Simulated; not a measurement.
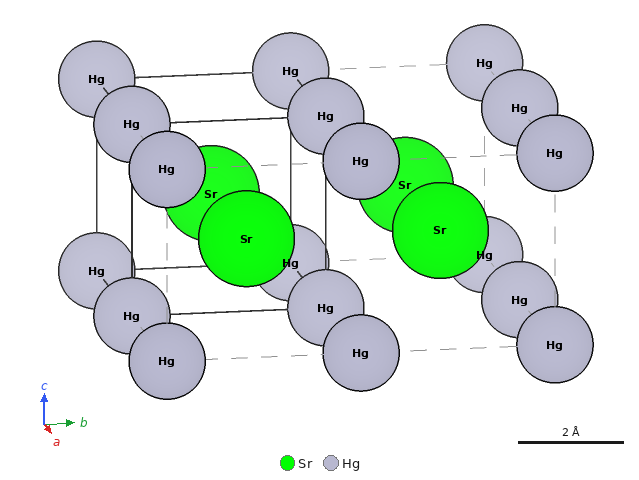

A spheres-only rendering, viewed slightly off an axis. The solid frame is a single conventional unit cell within a 2×2×1 block.

- Formula: SrHg.
- The lattice is primitive cubic and the space group Pm-3m (No. 221).
- This arrangement goes by the name caesium chloride (CsCl, B2) type.
- One cell contains 1 Sr, 1 Hg, 2 atoms in all.
- Sr bonds to eight Hg in a cubic arrangement at about 3.3 Å. About every Hg there are eight Sr in a cubic arrangement at about 3.3 Å.

The structure comes from a structure listed in the Materials Project. Earlier steps of the study may have refined or changed the cell and positions. It was set up as input for a calculation with the program.

Cost: the PBE single point behind this (2 atoms in its input) lasted 0.04 s of wall time on one thread (processor not recorded). The program was a development build.
